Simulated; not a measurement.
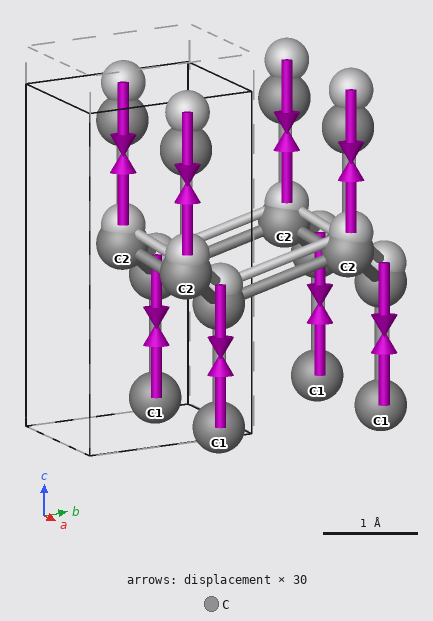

A symmetric starting cell of C, drawn pale, and a changed version of it, drawn solid. The purple arrows show how the atoms are displaced (without the part that the change of the cell carries along), magnified 30 times. Besides, the cell is strained by −9.9 % along c and −0.9 % across it (volume −11.6 %). Style: ball-and-stick. Shown: the cell of the calculation, repeated 2 × 2 × 1 with one cell outlined, slightly off an axis.

Level of theory: DFT PBE, scalar-relativistic, plane waves, PAW. (plane-wave cutoff 420 eV; k-point mesh 12 × 12 × 6; occupations gaussian; smearing width 0.02 eV; no spin polarisation)

### How are the atoms displaced, and what does the calculation give?

Atoms are displaced by 0.03 Å relative to the cell. No relaxation follows. The starting cell wasn't computed here and needn't be at equilibrium, so the pressure needn't be due to the change alone. The pressure is 91.9 GPa (not all of it need come from the change, since the unchanged cell can be under pressure at this level too). The principal stresses (compression positive) are 261.9 GPa along c and 6.9 GPa across it. The largest forces, 5.5 eV/Å, act on 4 C atoms of the calculation's cell. Some distances before and after: C–C 1.544 → 1.337 to 1.532 Å. The space group stays P6_3/mmc (No. 194).

Time and hardware: the PBE single point behind this (4 atoms in its input) needed 1.9 s on one thread (processor not recorded). Command: `dft run input.yaml --threads 1 --pin off --max-ram 1331MiB --backend cpu --events-out ev --progress --plain --runs-dir out`. The program was a development build.
